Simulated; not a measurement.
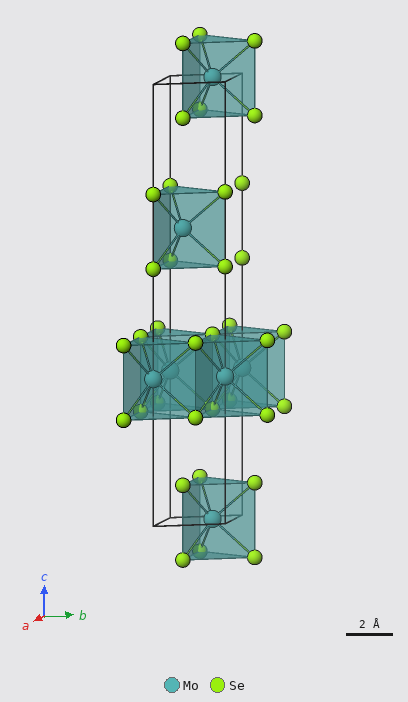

**Figure 1.** The input geometry (polyhedral view of the cell 3 times as large as that of the calculation, set on its symmetry axes, seen slightly off an axis; polyhedra are completed across the faces of the cell).

GW calculation of MoSe₂

System: MoSe₂ (3 atoms in the cell).
Method: DFT, LDA, plane waves, PAW, PAW set soft_1, no spin polarisation.

The structure derives from a Materials Project entry. Some settings of this run were made unusual or wrong on purpose. The geometry comes from this level: r2scan-rvv10.

The input
```yaml
crystal:
  lattice:
    - [1.6539147137, 0.9548881052, 6.5314043079]
    - [-1.6539147137, 0.9548881052, 6.5314043079]
    - [0.0, -1.9097762103, 6.5314043079]
  atoms:
    - { symbol: Mo, position: [0.666799608, 0.666799608, 0.666799608] }
    - { symbol: Se, position: [0.4179203549, 0.4179203549, 0.4179203549] }
    - { symbol: Se, position: [0.2489470371, 0.2489470371, 0.2489470371] }
kpoints:
  mp_grid: { grid: [4, 4, 4] }
hamiltonian:
  xc: lda
  pseudopotentials: { paw: { folder: soft_1 } }
scf:
  occupations: { method: fixed }
gw:
  n_empty_bands: 8
  ecut_chi: 80
  qp_bands: [v1, c1]
  qp_kpoints: band_edges
  screening: { model: contour_deformation }
```

Hardware: 4 threads of Arm Neoverse N1, 60 GiB of memory available, shared host.

Launched with:
```bash
dft run input.yaml --threads 4 --pin off --max-ram 4608MiB --backend cpu --events-out ev --progress --plain --runs-dir out
```

What the program printed
```
Warning: [file] the record states the generating functional pbe (its physics header spells it `PBE`), which answers neither for hamiltonian.xc's functional nor for the lda family's — results may be inconsistent (PPs are generated against a specific XC)
Warning: [file] the record states the generating functional pbe (its physics header spells it `PBE`), which answers neither for hamiltonian.xc's functional nor for the lda family's — results may be inconsistent (PPs are generated against a specific XC)
Engine: dft, aarch64-unknown-linux-gnu
Pseudopotentials: kind: paw
Pseudopotential: Mo, paw, valence charge 14, recommended cutoff 420 eV (normal), [file]
Pseudopotential: Se, paw, valence charge 16, recommended cutoff 420 eV (normal), [file]
Functional definition: SPW92
  exchange = slater_x
  correlation = pw_c
Crystal: 3 atoms, lattice volume = 61.890 Å³
Basis set: ecut = 420 eV, 1239 PW (Γ)
Bands: 28, of which v1, the nominal top of the filled ones, is band 23 counted from 1 (22 counted from 0)
Symmetry: 6 space group operations
Space group: R3m (ITA 160), of the structure as read, at distance tolerance 4.0e-5 Å
k-points: 13 of 64 (time reversal used)
Non-local potential: Mo, projectors of the file, l = 0: 3, l = 1: 2, l = 2: 2, l = 3: 1
Non-local potential: Se, projectors of the file, l = 0: 2, l = 1: 2, l = 2: 3, l = 3: 1
PAW form: soft (Blöchl's): semilocal exchange-correlation on the pseudo side does not see the compensation charge
PAW frozen core: Mo, regenerated for the run's functional, and the local potential with it (the file was generated under x = pbe(κ = 0.804, μ = 0.2195149727645171), c = pbe(β = 0.06672455060314922))
PAW frozen core: Se, regenerated for the run's functional, and the local potential with it (the file was generated under x = pbe(κ = 0.804, μ = 0.2195149727645171), c = pbe(β = 0.06672455060314922))
PAW one-centre angular grid: Mo, 590 points (default); XC on 64 Gauss nodes
PAW one-centre angular grid: Se, 590 points (default); XC on 64 Gauss nodes
Initial density: superposition of atomic densities (chi_scale 0.1, normalization cell, long waves kept (reshape's long-wave potential 0.09 eV rms))
Initial wavefunctions: pseudopotential atomic-orbital guess
Functional: x = slater, c = lda
SCF iter   1: F=—  HF=-15612.377863 eV  |F-HF|=—  |Δ(HF+E_count)|=         —  Δρ=4.24e-2  dr2=2.55e0  ethr=3.10e-3  ⟨swp⟩=4.5  Hψ=1260  notcnv=0  defer=30
preconditioner: auto → Resta (q_TF=auto, 2.597 Å⁻¹)  ε∞=6.3  [insulator: Δε(μ)=1.020 eV  Ē_g=8.711 eV  n_scr=22 (ndim 8)  ℏωp=20.0 eV  f_vac=0.026  ε∞_Penn≈6.3]
SCF iter   2: F=—  HF=-15611.846441 eV  |F-HF|=—  |Δ(HF+E_count)|=   5.31e-1  Δρ=2.49e-2  dr2=7.38e-1  ethr=3.10e-3  ⟨swp⟩=2.0  Hψ=518  notcnv=0  defer=28
SCF iter   3: F=—  HF=-15611.627621 eV  |F-HF|=—  |Δ(HF+E_count)|=   2.19e-1  Δρ=6.95e-3  dr2=7.82e-2  ethr=1.61e-3  ⟨swp⟩=2.0  Hψ=487  notcnv=0  defer=20
SCF iter   4: F=—  HF=-15611.617560 eV  |F-HF|=—  |Δ(HF+E_count)|=   1.01e-2  Δρ=3.08e-3  dr2=9.69e-3  ethr=1.70e-4  ⟨swp⟩=2.2  Hψ=481  notcnv=0  defer=39
SCF iter   5: F=—  HF=-15611.616128 eV  |F-HF|=—  |Δ(HF+E_count)|=   1.43e-3  Δρ=7.94e-4  dr2=7.29e-4  ethr=2.11e-5  ⟨swp⟩=2.0  Hψ=440  notcnv=0  defer=39
SCF iter   6: F=—  HF=-15611.616091 eV  |F-HF|=—  |Δ(HF+E_count)|=   3.69e-5  Δρ=2.37e-4  dr2=4.64e-5  ethr=1.59e-6  ⟨swp⟩=2.0  Hψ=649  notcnv=0  defer=39
SCF iter   7: F=—  HF=-15611.616075 eV  |F-HF|=—  |Δ(HF+E_count)|=   1.55e-5  Δρ=7.45e-5  dr2=4.91e-6  ethr=1.01e-7  ⟨swp⟩=2.0  Hψ=640  notcnv=0  defer=13
SCF iter   8: F=—  HF=-15611.616077 eV  |F-HF|=—  |Δ(HF+E_count)|=   1.80e-6  Δρ=3.52e-5  dr2=6.31e-7  ethr=1.07e-8  ⟨swp⟩=3.0  Hψ=665  notcnv=0  defer=13
SCF iter   9: F=-15611.616077 eV  HF=-15611.616077 eV  |F-HF|=3.91e-10  |Δ(HF+E_count)|=   3.85e-7  Δρ=7.86e-6  dr2=3.20e-8  ethr=2.17e-10  ⟨swp⟩=9.2  Hψ=1440  notcnv=0
SCF 1 converged in 9 iterations: F = -15611.616077 eV  dr2 = 3.20e-8
  greatest PAW one-centre occupation: 1.000 electrons in one spin orbital (limit 2), on the Se atom at site 2 (counted from 0), in its partial waves of l = 2
NSCF: frozen V_eff on 13 k-points
G₀W₀ screening: q 1/13
G₀W₀ screening: q 2/13 (q-point 5)
G₀W₀ screening: q 3/13 (q-point 2)
G₀W₀ screening: q 4/13
G₀W₀ screening: q 5/13 (q-point 6)
G₀W₀ screening: q 6/13 (q-point 9)
G₀W₀ screening: q 7/13 (q-point 10)
G₀W₀ screening: q 8/13 (q-point 11)
G₀W₀ screening: q 9/13 (q-point 12)
G₀W₀ screening: q 10/13 (q-point 3)
G₀W₀ screening: q 11/13 (q-point 7)
G₀W₀ screening: q 12/13 (q-point 8)
G₀W₀ screening: q 13/13
G₀W₀ self-energy: k 1/10
G₀W₀ self-energy: k 2/10
G₀W₀ self-energy: k 3/10
G₀W₀ self-energy: k 4/10
G₀W₀ self-energy: k 5/10
G₀W₀ self-energy: k 6/10
G₀W₀ self-energy: k 7/10
G₀W₀ self-energy: k 8/10
G₀W₀ self-energy: k 9/10
G₀W₀ self-energy: k 10/10
NSCF: frozen V_eff on 1 k-points
NSCF: frozen V_eff on 1 k-points
NSCF: frozen V_eff on 1 k-points
SCF converged after 9 iterations
Free energy (F): -15611.616077 eV
Harris-Foulkes:  -15611.616077 eV  (|F-HF|=3.91e-10)
Internal energy: -15611.616077 eV  (E = F + TS)
E sigma→0 (E₀):  -15611.616077 eV
Fermi energy:    11.434909 eV
--- Per-component energies (eV) ---
  E_band       = -862.797596
  E_kinetic    = 645.099712
  E_local      = -6515.944848  (includes V_loc(G=0)·N_el)
  E_nonlocal   = -546.569519
  E_hartree    = 3253.939832
  E_xc         = -345.175435
  E_vxc        = -401.045196  (∫ρ·V_xc dr)
  E_paw        = -7191.749253  (= ΣΔE_a)
  E_vpaw       = -552.215952  (= ΣTr[D̂ρ^β])
  E_aug_tail   = -0.000694  (compensation charges beyond the density's cutoff)
  E_ewald      = -4916.123409
  E_core_change = 4.907535  (= ΣΔE_core)
  E_smearing   = -0.000000  (= −TS)
  E_closure    = 0.000000  (closes the sum)
  Σ components = -15611.616077   (vs F -15611.616077, Δ=0.00e0)
--- Band table (eV; the first three rows and the last of 13) ---
  k-point 0: bands = ["-49.6345", "-36.5006", "-36.5006", "-36.5002", "-36.5002", "-36.4666", "-36.4666", "-36.4650", "-36.4650", "-36.4533", "-36.4500", "-23.8403", "-23.6641", "-23.6641", "-3.3878", "-2.0486", "5.0368", "8.8454", "8.8454", "9.8231", "9.8231", "10.3744", "10.5766", "13.8162", "13.8162", "14.2050", "14.2050", "16.4268"]
  k-point 1: bands = ["-49.6234", "-36.5005", "-36.5001", "-36.4986", "-36.4982", "-36.4671", "-36.4669", "-36.4657", "-36.4652", "-36.4523", "-36.4490", "-23.8119", "-23.7930", "-23.6936", "-2.6023", "-1.6974", "5.8821", "7.2961", "7.8887", "8.8596", "9.6082", "10.0905", "10.2048", "12.5954", "13.3741", "14.0367", "14.5582", "18.1805"]
  k-point 2: bands = ["-49.6123", "-36.5007", "-36.4997", "-36.4965", "-36.4961", "-36.4677", "-36.4672", "-36.4662", "-36.4655", "-36.4513", "-36.4480", "-23.9190", "-23.7834", "-23.7228", "-1.5560", "-1.2677", "5.2431", "6.2951", "7.0253", "8.1800", "9.4119", "10.2292", "10.4344", "12.9370", "13.2315", "14.8049", "14.8560", "16.3121"]
  k-point 12: bands = ["-49.6345", "-36.5006", "-36.5006", "-36.5002", "-36.5002", "-36.4667", "-36.4667", "-36.4649", "-36.4649", "-36.4531", "-36.4502", "-23.8403", "-23.6641", "-23.6641", "-3.1417", "-2.4216", "6.0764", "8.1324", "8.8293", "8.8293", "9.8507", "9.8507", "11.4349", "13.9292", "13.9292", "14.0622", "14.0622", "17.0154"]
--- G₀W₀: contour deformation, 6 samples at zero and on the imaginary axis and 1 off it, 64 q-points, 8 empty bands' worth ---
  eigenvalues of the whole cell's RPA ε∞ on this k-mesh (on a slab, of 1 + 4πα/V) = 6.8967, 13.4889, 13.4889; static W/v taken at q = 0 is 0.049648
  bands read: the sum over 31 bands ends inside a degenerate multiplet in 3 slots, whose members it reads at an even weight; the widest, k=0: bands 31 to 32 (counted from 1) at 1/2 each
  gw.qp_kpoints: band_edges: 10 of 13 stored k-points solved, in 1 pass; an edge of the gap read off the rows below is read off those points alone
    valence top: of the k-points left out ik 0 came nearest to being solved in a further pass, in band 23 (counted from 1, as in the quasiparticle table): it holds the edge there only if its correction is more favourable than any solved in that band by at least 0.858 eV; those differ by 0.346 eV
    conduction bottom: of the k-points left out ik 11 came nearest to being solved in a further pass, in band 24 (counted from 1, as in the quasiparticle table): it holds the edge there only if its correction is more favourable than any solved in that band by at least 0.506 eV; those differ by 0.143 eV
  `?` marks the rows in doubt; gw_qp.tsv's column doubts and the gw_qp event give each row's grounds
    ik  band        ε_KS         Σx   Σc(E_QP)       V_xc       Z   E_QP_lin       E_QP  E_QP is
     1    23     10.2048   -18.7999     2.4725   -17.5626  0.7341    11.4155    11.4400  root
     1    24     12.5954   -13.6513    -2.7909   -18.1827  0.7455    14.4183    14.3359  root
     2    23     10.4344   -18.4901     2.7736   -16.8463  0.7587    11.5448    11.5642  root
     2    24     12.9370   -16.2139    -3.5281   -21.6208  0.7125    14.9657    14.8157  root ?
     3    23     10.3218   -19.1267     2.3277   -18.1152  0.7299    11.6117    11.6379  root
     3    24     12.7237   -13.8467    -2.8673   -18.4728  0.7437    14.5726    14.4826  root
     4    23     10.5922   -19.1742     2.0007   -18.5707  0.7293    11.9662    11.9894  root
     4    24     12.8194   -14.7195    -2.9189   -19.4246  0.7329    14.7158    14.6055  root ?
     5    23     10.6200   -19.1871     1.9939   -18.5874  0.7307    11.9916    12.0142  root
     5    24     12.5697   -14.2744    -2.7419   -18.7794  0.7386    14.4202    14.3328  root
     6    23     10.3988   -17.7624     2.3589   -16.5842  0.7458    11.5586    11.5795  root
     6    24     12.8944   -16.2866    -3.5074   -21.6778  0.7126    14.9252    14.7782  root ?
     7    23     11.2436   -19.2512     1.9249   -18.7016  0.7417    12.6025    12.6190  root
     7    24     13.8602   -13.7516    -2.9075   -18.4892  0.7462    15.8217    15.6903  root ?
     8    23     10.2850   -19.0274     2.2846   -18.0704  0.7274    11.5855    11.6127  root
     8    24     13.0223   -14.1561    -3.0324   -18.9636  0.7394    14.9108    14.7974  root ?
     9    23     10.3278   -18.3632     2.8141   -16.6532  0.7567    11.4123    11.4319  root
     9    24     12.9133   -16.2506    -3.5166   -21.6487  0.7126    14.9431    14.7948  root ?
    12    23     11.4349   -19.6439     1.7130   -19.3809  0.7371    12.8711    12.8848  root
    12    24     13.9292   -13.7601    -2.9444   -18.5355  0.7458    15.8991    15.7602  root ?
```

Outcome

| quantity | value |
| --- | --- |
| outcome | converged |
| space group (tolerance 0.01 Å) | R3m (160) |
| electrons treated | 46 |
| free energy | −15611.6161 eV |
| Fermi energy | 11.435 eV |
| gap on the k-point mesh | 1.13 eV |
| quasiparticle gap on the mesh | 1.45 eV |
| wall time | 18 s (CPU time 61 s) |
| peak memory | 0.36 GiB |

What went wrong

Some settings of this run were drawn to be unusual or wrong. It converged; results that depend on the unusual settings are not reference values. The GW levels are not extrapolated in basis or mesh. The program warns: the PAW datasets were made with another functional.
